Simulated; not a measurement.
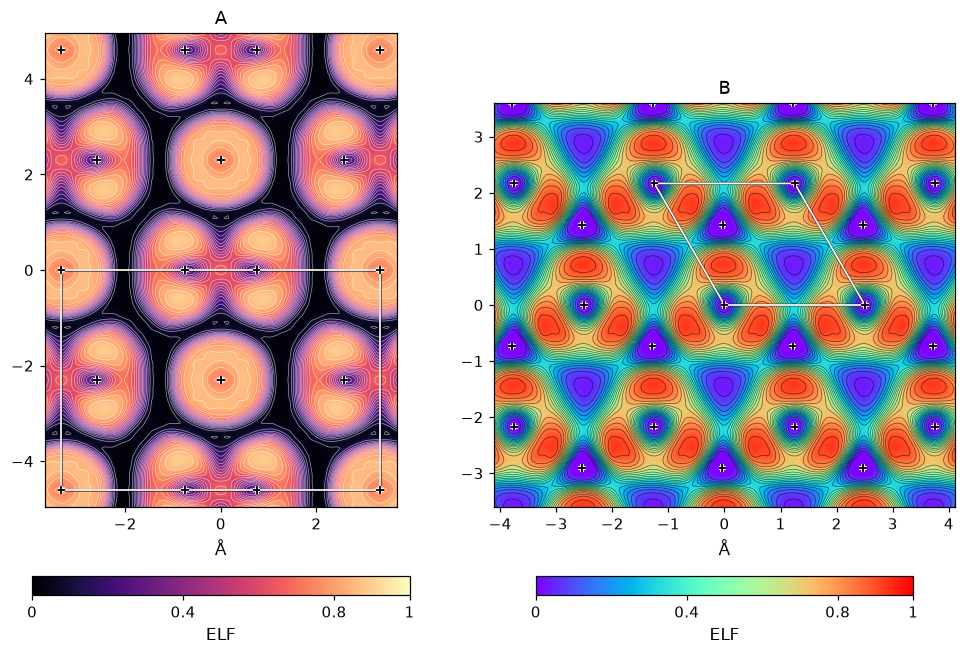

The electron localisation function of 2 systems, each on a plane through atoms (crosses mark nuclei in the plane).

Computed with Kohn-Sham DFT of a periodic cell, PBE, built-in PAW.

System 1: CaO2, the (110) plane of the conventional cell. Space group I4/mmm; a structure from a database of computed crystals, not necessarily the ambient phase; computed pressure about 5 GPa in this cell.

```
Ca O
1.0
     3.25823    0.00000    0.00000
     0.00000    3.25823    0.00000
     0.00000    0.00000    6.67007
Ca O
2 4
Direct
  0.00000 0.00000 0.50000
  0.50000 0.50000 0.00000
  0.00000 0.00000 0.11205
  0.50000 0.50000 0.61205
  0.00000 0.00000 0.88795
  0.50000 0.50000 0.38795
```

System 2: BN, the (001) plane of the conventional cell. Space group P1; a structure from a database of computed crystals, not necessarily the ambient phase; changed on purpose from its base cell (atoms moved at random by about 0.05 A); not relaxed (largest force 1.6 eV/Å); computed pressure about 4 GPa in this cell.

```cif
data_structure
_symmetry_space_group_name_H-M 'P 1'
_symmetry_Int_Tables_number 1
_cell_length_a 2.5017
_cell_length_b 2.5017
_cell_length_c 3.7127
_cell_angle_alpha 99.710
_cell_angle_beta 99.710
_cell_angle_gamma 119.959
_cell_volume 18.95
loop_
_atom_site_label
_atom_site_type_symbol
_atom_site_fract_x
_atom_site_fract_y
_atom_site_fract_z
_atom_site_occupancy
N1 N 0.68508 0.32683 0.98765 1
B1 B 0.00562 0.99074 0.99776 1
```

Question: Which map belongs to which system?

Answer: Panel A is system 1, CaO2: the plane holds Ca and O. O–O (1.49 Å): the ELF peaks at about 0.65 between the atoms. Panel B is system 2, BN: the plane holds N and B. B–N (1.43 Å): the ELF peaks at about 0.95 between the atoms (a polar covalent bond).

Of two timed runs behind this (PBE single point; inputs of 2 to 3 atoms), the shorter needed 2.4 s of wall time and the longer 13 s, on 2 threads of Arm Neoverse V1. Launch command: `dft run input.yaml --threads 2 --pin off --max-ram 5120MiB --backend cpu --events-out ev --progress --plain --runs-dir out`. The hosts were shared with other jobs. The program was a development build.
